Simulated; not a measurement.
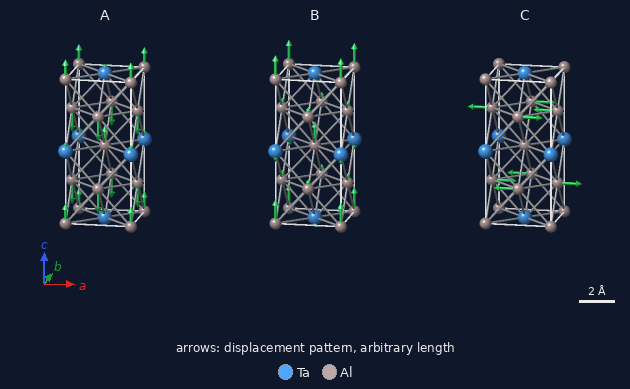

Three optical modes of solid TaAl3 at 1.02 times its rest volume at the zone centre, in no order (one member of each degenerate set). The green arrows are the displacements of the atoms (eigenvector over the root of the mass), of arbitrary overall length and sign. Style: ball-and-stick. Shown: the conventional cell (2 times the calculation's cell), slightly off an axis. Lengths and directions refer to the drawn axes.

Method: DFT PBEsol, scalar-relativistic, plane waves, PAW. Settings: plane-wave cutoff 420 eV; k-point mesh 16 × 16 × 16; occupations fermi dirac; smearing width 0.15 eV; no spin polarisation.

The frequencies depend somewhat on the k-mesh and the smearing.

Rank the modes by frequency, softest first.

Answer. B (159 cm⁻¹), A (301 cm⁻¹), C (348 cm⁻¹). B, A₂u: The Al (2a) and Al (4d) sublattices move against the Ta sublattice, along c; the kinetic energy is shared as Al 77 %, Ta 23 %. A, A₂u: The Al (4d) sublattice moves against the Al (2a) and Ta sublattices, along c; the kinetic energy is shared as Al 92 %, Ta 8 %. C, E_g: The Ta and Al (2a) atoms stay at rest; all motion is along a; atoms of one kind move against one another, with no net shift of their sublattice. The crystal is metallic in this run.

Time and hardware: a run of the PBEsol phonon calculation behind this took 7.1 min of wall time on one thread of Arm Neoverse V1, with a peak memory of 2.1 GiB. Launch command: `dft run input.yaml --threads 1 --pin off --max-ram 3072MiB --backend cpu --events-out ev --progress --plain --runs-dir out`. The host was shared with other jobs. The program was a development build.
